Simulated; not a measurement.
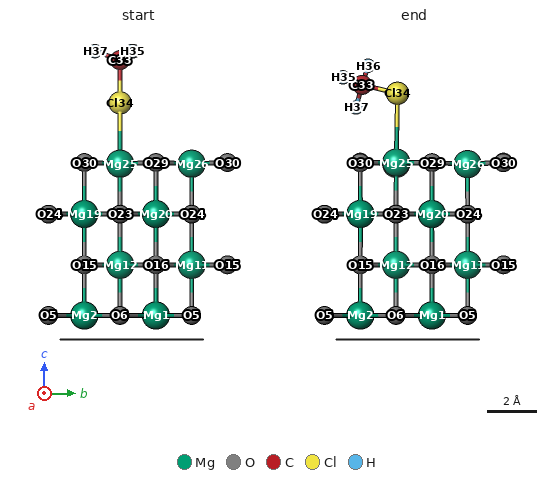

The structure of a slab of composition Mg16H3CClO16 (cut from the Fm-3m phase) before (left) and after (right) a constrained relaxation, at one scale.

Style: ball-and-stick. Shown: the cell of the calculation, outlined in the plane, without the vacuum (origin shifted), along the a axis.

Case: 1 CH3Cl a cell, donor, over a hollow Mg-Mg site. The slab is the (1 0 0) face of MgO with CH3Cl on it. 16 atoms are held fixed.

All numbers below come from an electronic-structure code, DFT PBE+D3(BJ), scalar-relativistic, plane waves, PAW. Set-up: plane-wave cutoff 420 eV; k-point mesh 3 × 3 × 1; occupations gaussian; smearing width 0.05 eV; no spin polarisation; dipole correction; atoms relaxed in a fixed cell; force threshold 0.04 eV/Å; at most 100 steps.

Q: Summarise the run.

A: After 33 accepted moves (36 points after the start) the energy has fallen by 0.414 eV per cell of the calculation. The largest force component left free by the constraints goes from 0.87 to 0.038 eV/Å. The line search rejected the trial step at point 18 of the run, counted from 0. 2 steps only repeated the SCF at the same geometry. The forces were under the threshold at step 21 (counted from 0), but the run went on from there. The largest move is that of an H atom, 2.93 Å at 68° to the normal (−c side). By element the largest moves are H 2.93 Å, C 1.87 Å, Cl 1.69 Å, Mg 0.05 Å, O 0.02 Å. The cell stays as it was. Near-neighbour distances that change, for instance: Cl–Mg 2.935 → 4.296 Å, Cl–Mg 2.935 → 2.885 Å, Mg–O 2.096 → 2.136 Å, C–Cl 1.778 → 1.801 Å. Near contacts open, among them: Cl–Mg (2.94 → 4.30 Å). Among the angles between lasting bonds that change: Mg–Cl–C 149.5° → 98.7°, O–Mg–Cl 149.5° → 177.1°, O–Mg–Cl 67.7° → 91.6°. Cost: 22 min on 4 threads of Arm Neoverse V1, on a shared host, peak memory 3.1 GiB.

Limits of the set-up: the periodic images lie only 6.0 Å apart, so the values are limited by the cell's size.
